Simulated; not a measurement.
InP3

Input

```
crystal:
  lattice:
    - [3.6370901452, 2.0998749744, 3.1698552544]
    - [-3.6370901452, 2.0998749744, 3.1698552544]
    - [0.0, -4.1997499488, 3.1698552544]
  atoms:
    - { symbol: In, position: [0.2750280539, 0.2750280539, 0.2750280539] }
    - { symbol: In, position: [0.7249719461, 0.7249719461, 0.7249719461] }
    - { symbol: P, position: [0.7929170925, 0.2397750789, 0.7929170925] }
    - { symbol: P, position: [0.7929170925, 0.7929170925, 0.2397750789] }
    - { symbol: P, position: [0.2397750789, 0.7929170925, 0.7929170925] }
    - { symbol: P, position: [0.2070829075, 0.7602249211, 0.2070829075] }
    - { symbol: P, position: [0.7602249211, 0.2070829075, 0.2070829075] }
    - { symbol: P, position: [0.2070829075, 0.2070829075, 0.7602249211] }
basis:
  ecutwfc: 420
kpoints:
  mp_grid: { grid: [6, 6, 6] }
hamiltonian:
  xc: pbesol
scf:
  occupations: { method: gaussian, width: 0.1 }
output:
  forces: true
  stress: true
  eigenvalues: true
  write_density: true
  write_potential: true
  elf: true
  volumetric_format: npy
relax:
  adjacent_minimum: "off"
  f_tol: 0.008
  max_steps: 50
  cell: { stress_tol: 0.08, p_target: 5.0 }
```

Command:

```sh
dft run input.yaml --threads 2 --pin off --max-ram 5120MiB --backend cpu --events-out ev --progress --plain --runs-dir out
```

Below, planes, directions and counts refer to the conventional cell (a = 7.32 Å, b = 7.32 Å, c = 9.41 Å, α = 90.00°, β = 90.00°, γ = 120.00°).

The fields are those of the run's last geometry, not of the input's.

Space group R-3m; computed pressure about 5 GPa in this cell.

All numbers below come from an electronic-structure code, DFT PBEsol, scalar-relativistic, plane waves, PAW.

What will maps of the valence pseudo-density and electron localisation function show?

In–P (2.58 Å): ρ at the midpoint is about 0.43 e/Å³; the ELF peaks at about 0.90 in the valence shell of P, 0.7 Å from its nucleus, and is about 0.55 at the midpoint.
In–P (2.78 Å): ρ is about 0.29 e/Å³ halfway; the ELF peaks at about 0.90 in the valence shell of P, 0.8 Å from its nucleus, and drops to about 0.20 between the two atoms.

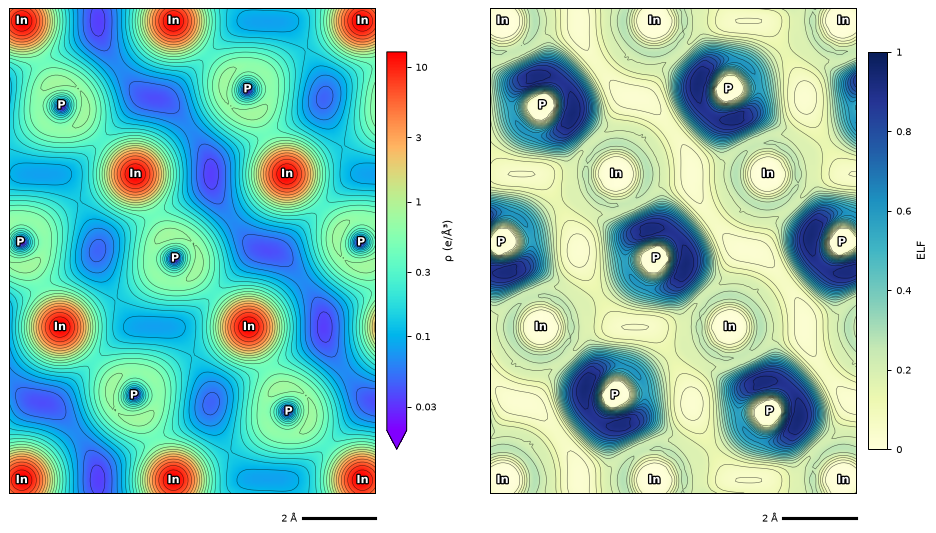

Computed valence pseudo-density and electron localisation function on the (110) plane of the conventional cell, in this order. 

In a PAW calculation such maps are meaningful between the atoms, not at the nuclei.

The run behind this (8 atoms in its input) needed 40 s of wall time on 2 threads of Arm Neoverse V1, with a peak memory of 0.49 GiB. The host was shared with other jobs. The program was a development build.
